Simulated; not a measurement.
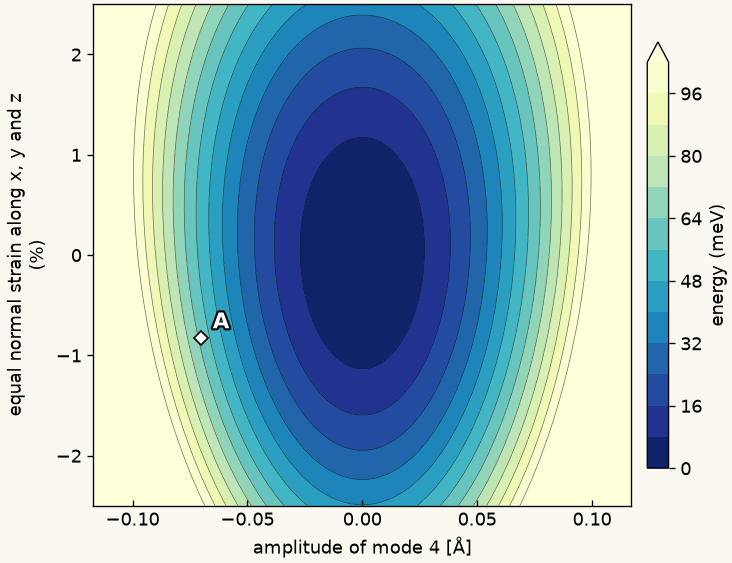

Li₂O (Fm-3m, No. 225; 3 atoms in the cell). The energy is mapped over a normal mode and a strain (zone-centre modes of the 3-atom cell of this scan) (x, y and z along the cube axes). The first coordinate is: amplitude of mode 4 (479 cm⁻¹), largest displacement in the unstrained cell; the second: equal normal strain along x, y and z. Nothing is relaxed (the pattern is fixed in fractional coordinates). The scan uses an 11 × 7 grid; 42 points were computed and 35 follow by symmetry. Points are written as (first, second). All energies are given in meV per cell relative to the lowest grid point. Computed with DFT LDA, scalar-relativistic, plane waves, PAW. Settings: cutoff 520 eV, k-mesh 10×10×10, gaussian smearing 0.05 eV, no spin polarisation.

In the figure: filled contours, one colour for all values above the top of the scale, the point A. Between grid points the surface is interpolated.

Question: Which way does the force act at A, and how strong is it?

Answer: A, at (−0.070 Å, −0.83 %), is not a stationary point. The computed force is 1600 meV for each Å towards larger values of the first coordinate and 15 meV for each 1 % towards larger values of the second coordinate.

Time and hardware: the run behind this (3 atoms in its input) took 3 min of wall time on one thread of Arm Neoverse N1. Command: `dft run input.yaml --threads 1 --pin off --max-ram 2048MiB --backend cpu --events-out ev --progress --plain --runs-dir out`. The host was shared with other jobs. The program was a development build.
